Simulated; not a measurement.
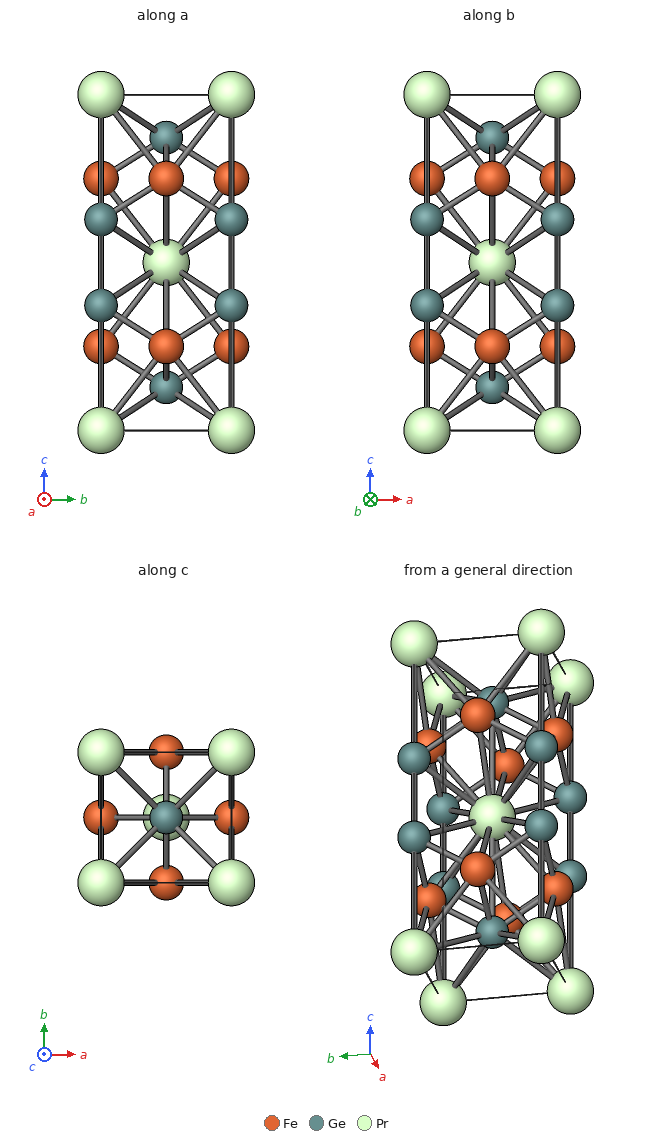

Drawn in the ball-and-stick manner and seen along the a axis, along the b axis, along the c axis and from a general direction. The conventional unit cell is outlined; an atom on or near a face, edge or corner is repeated at each equivalent position.

Unit-cell dimensions: a = 4.12 Å, b = 4.12 Å, c = 10.62 Å, α = 90.00°, β = 90.00°, γ = 90.00°.

Q: Count the atoms and give the formula.

A: PrFe$_{2}$Ge$_{2}$. The cell holds 2 Pr, 4 Fe, 4 Ge, counting shared atoms by their share.

Q: Identify the Bravais lattice.

A: Body-centred tetragonal.

Q: Which of the 230 space groups is it?

A: I4/mmm (No. 139), with Fe on 4d, Ge on 4e and Pr on 2a.

Q: Which textbook structure type do you recognise?

A: ThCr₂Si₂ type.

Q: Describe the coordination of Pr.

A: Ten Ge and eight Fe (about 3.2 to 3.9 Å to Ge, 3.4 Å to Fe).

Q: Describe the connectivity.

A: The bonds build a three-dimensional framework.

This is a structure as deposited in the Crystallography Open Database, scaled to 104.1 % of the listed volume, not relaxed. An electronic-structure calculation with the program was run on it.

Cost: the run behind this (5 atoms in its input) needed 2.6 min on one thread (processor not recorded). The program was a development build.
